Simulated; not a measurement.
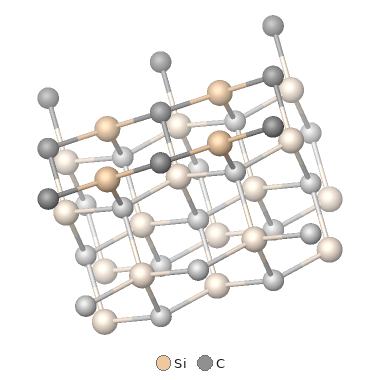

The system is N on a SiC(110) slab cut from the F-43m phase, its upper half relaxed before the scan (32 atoms of substrate and one adsorbate in a 2 × 2 cell); the picture shows it without the atoms that are moved over the map. 
- N is moved over the surface cell; relaxed at each place: the height of the adsorbate's atoms; substrate rigid; the origin of the map has the adsorbate above C29.
- Places are given modulo a cell vector. The map is drawn in real space over the plane of the surface.
- The scan uses a 4 × 4 grid; 12 points were computed and 4 follow by symmetry.
- Places are given in fractions of the 1 × 1 surface cell.
- All energies are given in eV relative to the lowest grid point.
- Energies and slopes of some neighbouring points disagree (a jump in structure or state, or too coarse a mesh). The magnetic moment jumps between some neighbouring points.
- All numbers below come from DFT PBE, scalar-relativistic, plane waves, PAW. Settings: cutoff 420 eV, k-mesh 5×3×1, gaussian smearing 0.05 eV, spin-polarised.

Range: position of N33 along the first surface vector from 0.00 to 0.75; position of N33 along the second surface vector from 0.00 to 0.75.

### Predict the map.

The lowest grid point is at (0/4, 1/4) of the cell vectors [nearest 1 C at 1.40 Å]. The highest grid point, (2/4, 3/4) of the cell vectors [nearest 2 C at 2.15 Å], lies 3.47 eV above the lowest. At the lowest point the adsorbate has 1 C at 1.40 Å as nearest neighbours, at the highest 2 C at 2.15 Å. Its relaxed height above the top atom is 0.87 Å at the lowest and 1.02 Å at the highest point.

```
second ↓, first →   0/4   1/4   2/4   3/4
              3/4  0.94  1.88  3.47  1.88
              2/4  2.34  2.71  2.47  2.71
              1/4  0.00  1.43  2.52  1.43
              0/4  1.35  1.00  2.14  1.00
```

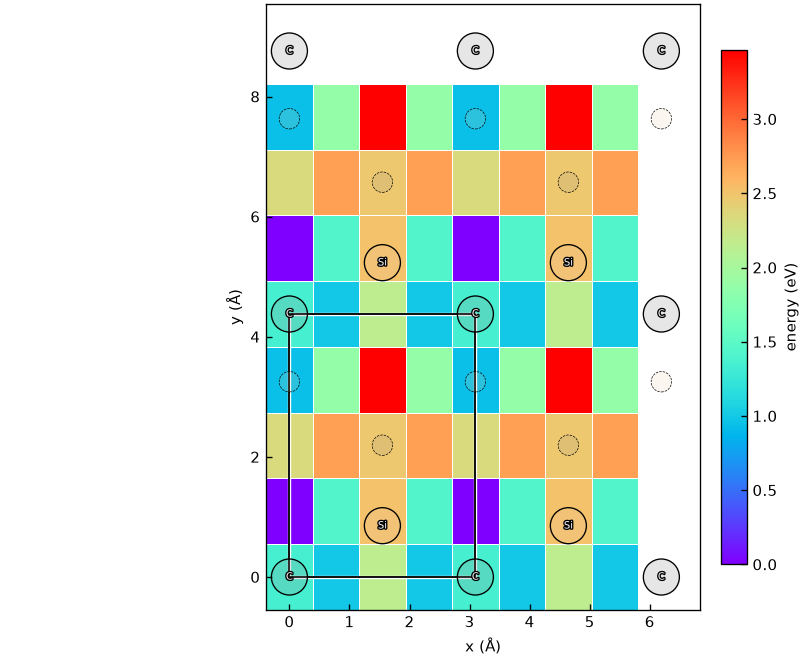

The picture shows one coloured cell a grid point, labelled circles for the atoms of the top layer and small ones for the second layer, the outline of one cell of the 2 × 2 shown.

The whole map (12 points run) took 76 min on 4 threads of Arm Neoverse V1, with other jobs on the host.

PAW datasets: the set soft_1.
